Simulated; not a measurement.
# TlBr (Pm-3m): dielectric-dependent hybrid calculation from a Python script

Aim: a dielectric-dependent hybrid calculation, for TlBr (Pm-3m), run from a script.

Computed with the Python package of the program. The levels of theory stand in the script.

### 1 The system

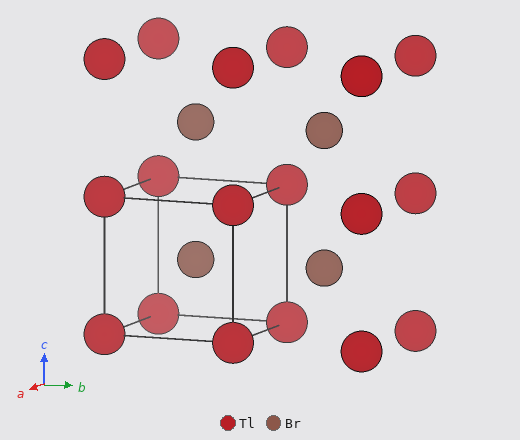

The structure that the script starts from, seen slightly off an axis (thallium red, bromine brown). 1×2×2 cells are drawn. Atoms on cell faces are repeated.

The script holds or builds the structure itself.

### 2 The code

Contents of ddh.py:

```python
# -*- coding: utf-8 -*-
"""A hybrid whose exact exchange is one over the dielectric constant of TlBr."""

import dft as az
import numpy as np
from pymatgen.core import Lattice, Structure
from pymatgen.io.ase import AseAtomsAdaptor


def count_gap(report):
    # lowest empty less highest filled band, counting bands; zero where they overlap
    return max(report.get("gap_by_band_count_ev") or 0.0, 0.0)


def main():
    pmg_structure = Structure(
        Lattice([(3.98, 0.0, 0.0), (0.0, 3.98, 0.0), (0.0, 0.0, 3.98)]),
        ["Tl", "Br"],
        [
            (0.0, 0.0, 0.0),
            (0.5, 0.5, 0.5),
        ],
    )
    structure = az.Crystal.from_ase(AseAtomsAdaptor.get_atoms(pmg_structure))

    setup = (
        structure.calculation()
        .kpoints(mesh=(3, 3, 3))
        .mixing("msr1", ndim=6, beta=0.2)
        .scf(tolerance=1e-08, max_iterations=80, extra_bands=8)
        .occupations("fixed")
        .band_table()
    )
    semilocal = setup.functional("pbe").run(threads=1).report
    hybrid = setup.functional(exchange="pbe", correlation="pbe", exact_fraction="inverse_dielectric").run(threads=1).report
    alpha = hybrid["hybrid"]["exact_exchange_fraction"]
    print(f"fraction of exact exchange {alpha:.4f}, so eps_inf = {1 / alpha:.2f} on this mesh")
    print(f"gap by band count: {count_gap(semilocal):.3f} eV semilocal, {count_gap(hybrid):.3f} eV hybrid")


if __name__ == "__main__":
    main()
```

### 3 The input behind the calls

The package turns the script's settings into the engine's input (first run):

```yaml
crystal:
  lattice:
    - [3.98, 0.0, 0.0]
    - [0.0, 3.98, 0.0]
    - [0.0, 0.0, 3.98]
  atoms:
    - { symbol: Tl, position: [0.0, 0.0, 0.0] }
    - { symbol: Br, position: [0.5, 0.5, 0.5] }
kpoints:
  mp_grid:
    grid: [3, 3, 3]
hamiltonian:
  xc: pbe
scf:
  max_iter: 80
  n_extra_bands: 8
  convergence:
    dr2_threshold: 1.0e-08
  mixing:
    algorithm: msr1
    beta: 0.2
    ndim: 6
  occupations:
    method: fixed
output:
  eigenvalues: true
```

### 4 Running it

Launch:

```console
$ python ddh.py
```

Output:

```text
DeckWarning: basis.ecutwfc = 420 eV, auto-derived from the records' recommended cutoffs: set by Tl (normal level)
fraction of exact exchange 0.1657, so eps_inf = 6.03 on this mesh
gap by band count: 3.636 eV semilocal, 4.580 eV hybrid
```

(Warnings from the package without file and line.)

Wall time 17 s (1 thread of Arm Neoverse V2, shared host); peak memory 0.73 GiB.

### 5 What changed from run to run

The engine's inputs for the other runs:

Run 2, against run 1:

```diff
@@ -13 +13,5 @@
-  xc: pbe
+  xc:
+    exchange: pbe
+    correlation: pbe
+    exx:
+      coeff: inverse_dielectric
```

### 6 What each run gave

The 2 runs, in the order started:

| run | functional | hamiltonian.xc.exchange | hamiltonian.xc.correlation | energy (eV/atom) | gap on the mesh (eV) | SCF cycles | CPU time (s) |
| --- | --- | --- | --- | --- | --- | --- | --- |
| 1 | pbe | not set | not set | -7114.4928 | 3.64 | 12 | 0.41 |
| 2 | not set | pbe | pbe | -7115.2570 | 4.58 | 12 | 14 |

Totals under unlike functionals or potentials can't be compared directly.

### 7 Summary of results

| quantity | value |
| --- | --- |
| runs compared | 2 |
| gap on the mesh | 3.64 (pbe) to 4.58 eV (the functional composed in the script) |

The fraction is 0.1657, one over a dielectric constant of 6.03 on this mesh. It opens the gap from 3.636 to 4.580 eV, by 0.94 eV. Caveats:
- The settings weren't tested for convergence.
- A mesh with odd divisions misses the zone boundary, so a gap read on it is an upper bound on this functional's gap.
- Energy and stress would still move on a finer k-point mesh.
- The starting cell is as deposited in a crystallographic database.
- Gaps and levels are Kohn-Sham values on a finite set of k-points, without spin-orbit coupling.
- The dielectric constant and the gaps are those of a coarse mesh. Spin-orbit coupling is left out, which matters for heavy elements.
